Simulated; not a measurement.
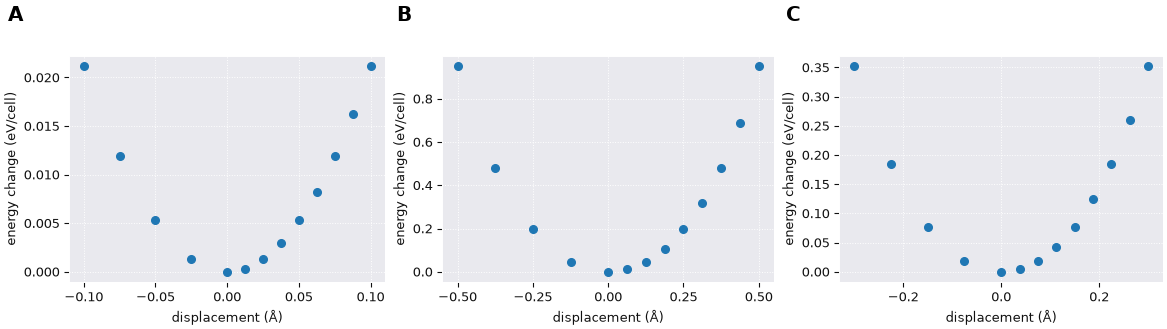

Each panel shows the energy change against displacement for one of these solids: GaIr, Pm-3m (No. 221), 13.6 Å³/atom, moved element Ir, direction [-0.57735, -0.57735, -0.57735]; MgPd, Pm-3m (No. 221), 15.8 Å³/atom, moved element Mg, direction [-0.57735, -0.57735, -0.57735]; YTe, Fm-3m (No. 225), 28.3 Å³/atom, moved element Te, direction [0.0, 0.0, 1.0].

Method: all atoms of one element of a crystal moved along a line, all else fixed, by plane-wave density functional theory with PAW datasets, free energies less that of the undisturbed cell, pressure positive in compression; scalar-relativistic. Level: PBEsol, no spin polarisation.

Q: Which panel belongs to which solid?

A: A is MgPd (energy change from 0.0000 eV/cell to 0.0212 eV/cell); B is YTe (energy change from 0.0000 eV/cell to 0.9523 eV/cell); C is GaIr (energy change from 0.0000 eV/cell to 0.3528 eV/cell).

For GaIr, limits of the calculation: reference crystal is not relaxed.

For MgPd, limits of the calculation: reference crystal is not relaxed.

For YTe, limits of the calculation: reference crystal is not relaxed.

Run times: 27 of the runs behind this (PBEsol single point; inputs of 2 atoms) needed 3.8 to 24 s of wall time each (median 15 s), on one thread of Arm Neoverse V1 or Arm Neoverse V2. The hosts were shared with other jobs. The program was a development build.
